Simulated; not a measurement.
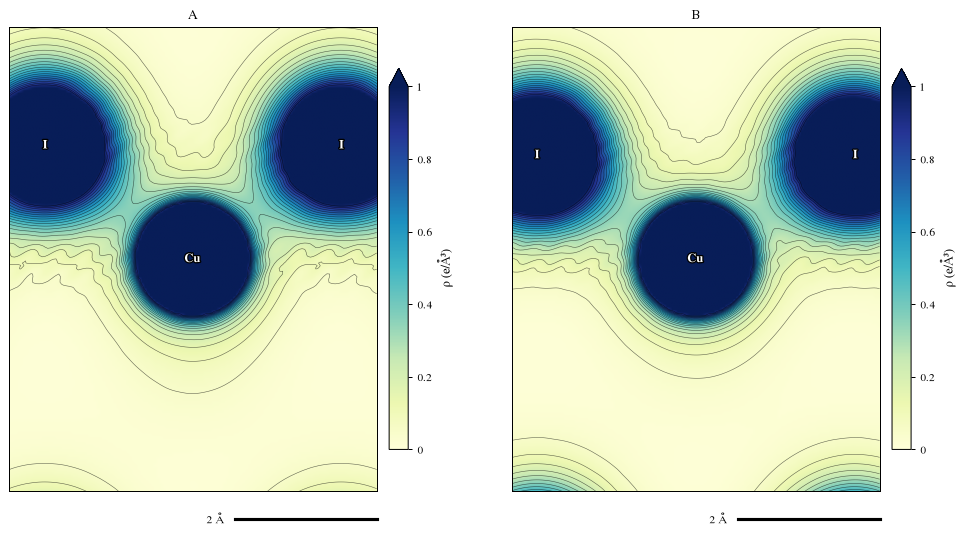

CuI. The valence electron density of two cells that differ in size and shape, on the (101̄) plane of each (indices in the axes of the calculation cell), at one length scale and on one colour scale; one has 28.1 and the other 29.6 Å³ an atom.

Method: DFT PBE, scalar-relativistic, plane waves, PAW.

The density is the valence pseudo-density of a PAW calculation; it isn't the true density close to the nuclei.

Which is the denser cell? Describe the effect of the change.

Answer. Panel A is the smaller cell, by 5 % in volume. From the larger cell to the smaller, the shortest Cu–I contact goes from 2.68 to 2.64 Å, and the density at its midpoint from 0.37 to 0.4 e/Å³; the pressure goes from −1.8 to 0.0 GPa; the Kohn–Sham gap goes from 0.91 eV to 1.0 eV.

Time and hardware: two timed runs behind this (PBE single point; inputs of 2 atoms) took 14 s of wall time each, on one thread of Arm Neoverse V1. The hosts were shared, so the times are rough. The program was a development build.
